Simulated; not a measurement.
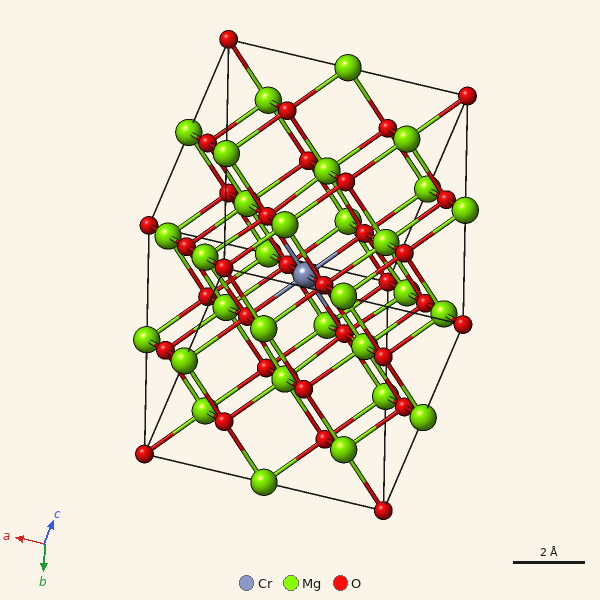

View from a general direction, drawn as a ball-and-stick model. The outline marks the supercell. The host is MgO, in a cell of 32 sites, and the cell carries a charge of +1.

> Name the defect and give its surroundings.

Chromium on a magnesium site (a substitutional impurity). It is bonded to six O in an octahedral arrangement at about 2.1 Å.

The numbers come from DFT PBE, scalar-relativistic, plane waves, PAW, using an energy cutoff of 420 eV, k-point mesh 2×2×2, Gaussian smearing of 0.01 eV, collinear spins.

> Does the defect leave unpaired spin?

Yes, 3.0 μB in the cell.

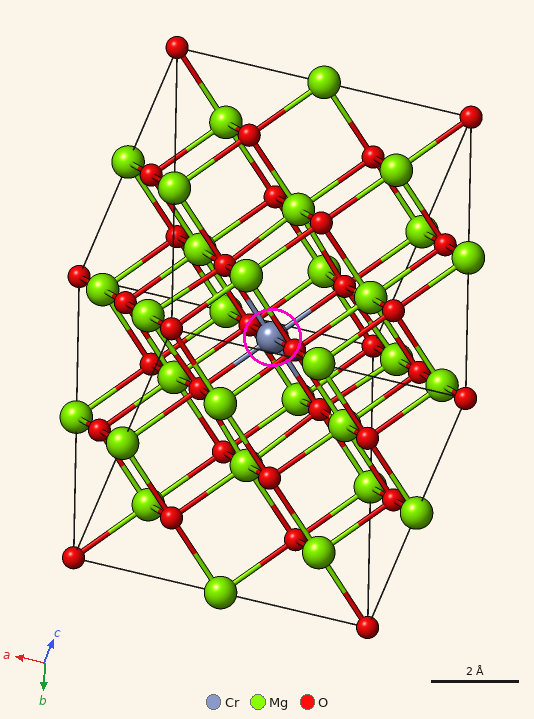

The same cell with a ring at the defect's site.

The atoms were relaxed in the host's cell with DFT PBE, scalar-relativistic, plane waves, PAW.

The PBE relaxation behind this (32 atoms in its input) took 41 s on 4 threads of Arm Neoverse V1, with a peak memory of 1.3 GiB. The machine was shared, and the program was a development build.
